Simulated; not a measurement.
```xyz
2
Lattice="6.1108 0.0000 0.0000 0.0000 6.1108 0.0000 0.0000 0.0000 6.1108" Properties=species:S:1:pos:R:3 pbc="T T T"
Cs    0.0000    0.0000    0.0000
Cs    3.0554    3.0554    3.0554
```

Space group Im-3m; computed without spin polarisation.

The calculation used DFT PBE, scalar-relativistic, plane waves, PAW.

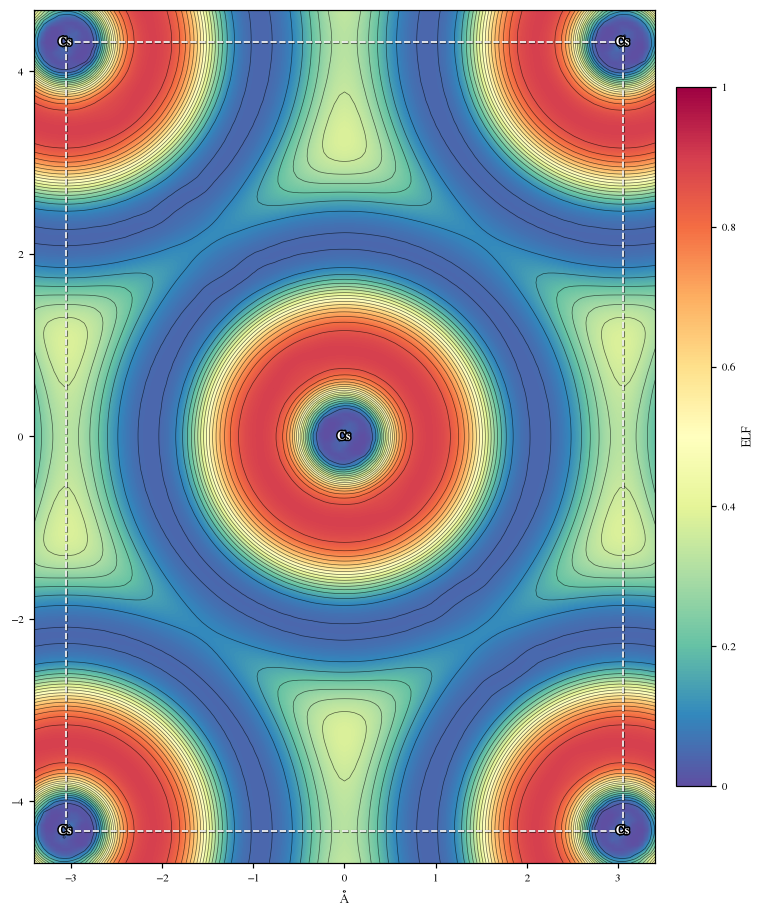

Cs. Electron localisation function on the (011̄) plane of the conventional cell.

Core electrons are frozen (PAW), and the valence fields are smoothed inside the atomic spheres.

**What do the fields say about this system?**

The plane passes through Cs nuclei.
Cs–Cs (5.29 Å): the ELF is about 0.10 at the midpoint: no localised pair shows between them.
The features right at Cs lie inside the PAW spheres, where the map follows smoothed inner orbitals and isn't to be read closely.

Timing: the PBE cell relaxation behind this took 5.5 s of wall time on one thread of Arm Neoverse V2, with a peak memory of 0.37 GiB. The host was shared, and the program was a development build.
